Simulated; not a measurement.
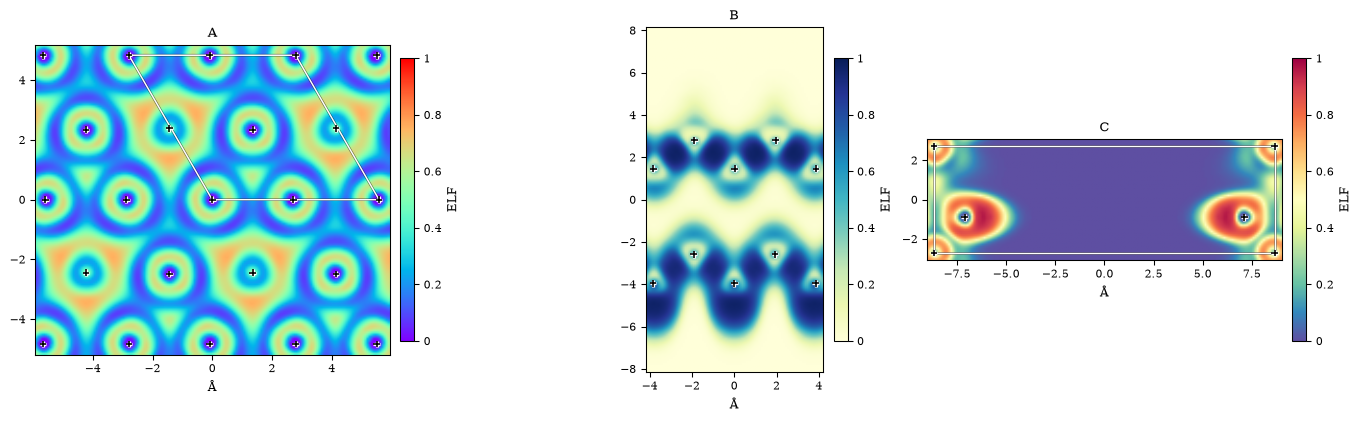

The ELF of 3 systems, each on a plane through atoms (crosses mark nuclei in the plane).

Level of theory: DFT PBEsol, scalar-relativistic, plane waves, PAW.

System 1: Ti$_{3}$Si, the (001) plane of the conventional cell. Space group P6₃/mmc; a structure from a database of computed crystals, not necessarily the ambient phase; changed on purpose from its base cell (strain -0.0500 x Voigt [0, 0, 1, 0, 0, 0], atoms carried along); computed pressure about 9 GPa in this cell; computed without spin polarisation.

```
Ti Si
1.0
     5.58381    0.00000    0.00000
    -2.79190    4.83572    0.00000
     0.00000    0.00000    4.24955
Ti Si
6 2
Direct
  0.34318 0.17159 0.75000
  0.82841 0.17159 0.75000
  0.82841 0.65682 0.75000
  0.65682 0.82841 0.25000
  0.17159 0.82841 0.25000
  0.17159 0.34318 0.25000
  0.33333 0.66667 0.75000
  0.66667 0.33333 0.25000
```

System 2: Si$_{3}$O (slab), the (100) plane of the calculation cell, a cut from vacuum to vacuum. The program warned that a starting moment wasn't kept; spin-polarised, but the moments vanished.

System 3: MoS$_{2}$, the (110) plane of the conventional cell. Space group P-6m2; a cell that goes back to a database of computed crystals (as listed there, or changed since), not necessarily the ambient phase; computed without spin polarisation.

> Which map belongs to which system?

Panel A is system 1, Ti$_{3}$Si: the plane holds Ti and Si. Ti–Ti (2.71 Å): the ELF is about 0.25 at the midpoint; no localised pair shows between them. Panel B is system 2, Si$_{3}$O: the plane holds Si. Si–Si (2.33 Å): the ELF peaks at about 1 between the atoms. Panel C is system 3, MoS$_{2}$: the plane holds Mo and S. Mo–S (2.39 Å): the ELF peaks at about 0.85 in the valence shell of S, 0.8 Å from its nucleus, and is about 0.45 at the midpoint.

Wall times: PBEsol cell relaxation (3 atoms), 41 s on one thread of AMD EPYC 7R43 (Zen 3); PBEsol single point (8 atoms), 55 s on 2 threads of Arm Neoverse N1; PBEsol relaxation (8 atoms), 23 min on 2 threads of Arm Neoverse V2. Launch command of the longest: `dft run input.yaml --threads 2 --pin off --max-ram 5120MiB --backend cpu --events-out ev --progress --plain --runs-dir out`. This isn't a like-for-like benchmark. The hosts were shared, so the times are rough. The program was a development build.
